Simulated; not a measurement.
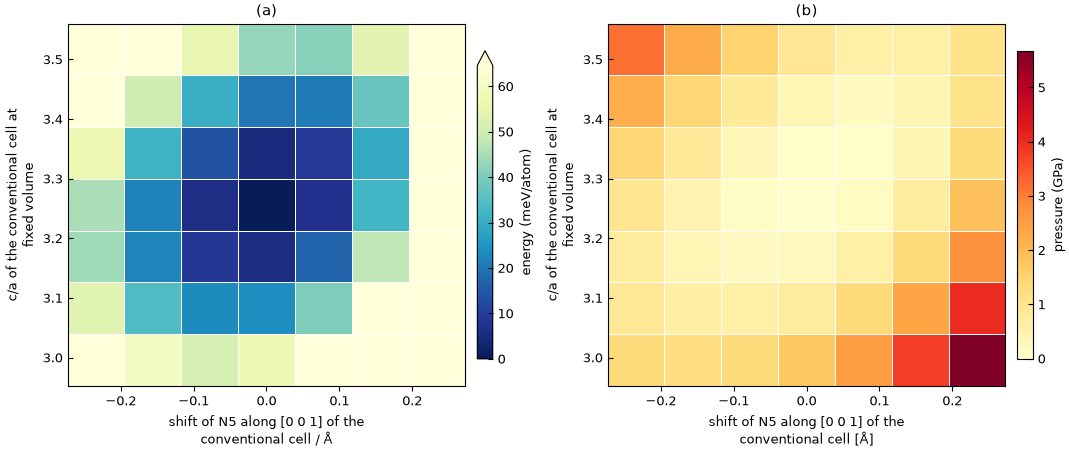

In₃GaN₄ (P3m1, No. 156; 8 atoms in the cell). 
- The energy is mapped over a free internal coordinate and the cell.
- First axis: shift of N5 along [0 0 1] of the conventional cell, Cartesian (0 0 1), its symmetry partners moved as symmetry demands (measured in the relaxed cell). Second axis: c/a of the conventional cell at fixed volume.
- Nothing is relaxed (all other coordinates fixed).
- The scan uses a 7 × 7 grid.
- Points are written as (first, second).
- Energies are in meV/atom, from the lowest grid point.
- All numbers below come from DFT PBE, scalar-relativistic, plane waves, PAW. Settings: cutoff 520 eV, k-mesh 15×15×4 in the order of the run's cell vectors, gaussian smearing 0.15 eV, no spin polarisation.

Panel (a) is the energy and panel (b) the computed pressure on the same grid.

Drawn: one coloured cell a grid point, one colour for all values above the top of the scale.

### How does the pressure vary over the map, and what is it at the lowest grid point?

It runs from 0.00 GPa at (0.000 Å, 3.256) to 5.68 GPa at (0.234 Å, 2.996). At the lowest grid point, (0.000 Å, 3.256), it is 0.00 GPa.

PAW datasets: the set soft_1.

The run behind this (8 atoms in its input) took 19 min of wall time on 4 threads of Arm Neoverse V1. Launch command: `dft run input.yaml --threads 4 --pin off --max-ram 8192MiB --backend cpu --events-out ev --progress --plain --runs-dir out`. The host was shared, so the time is rough. The program was a development build.
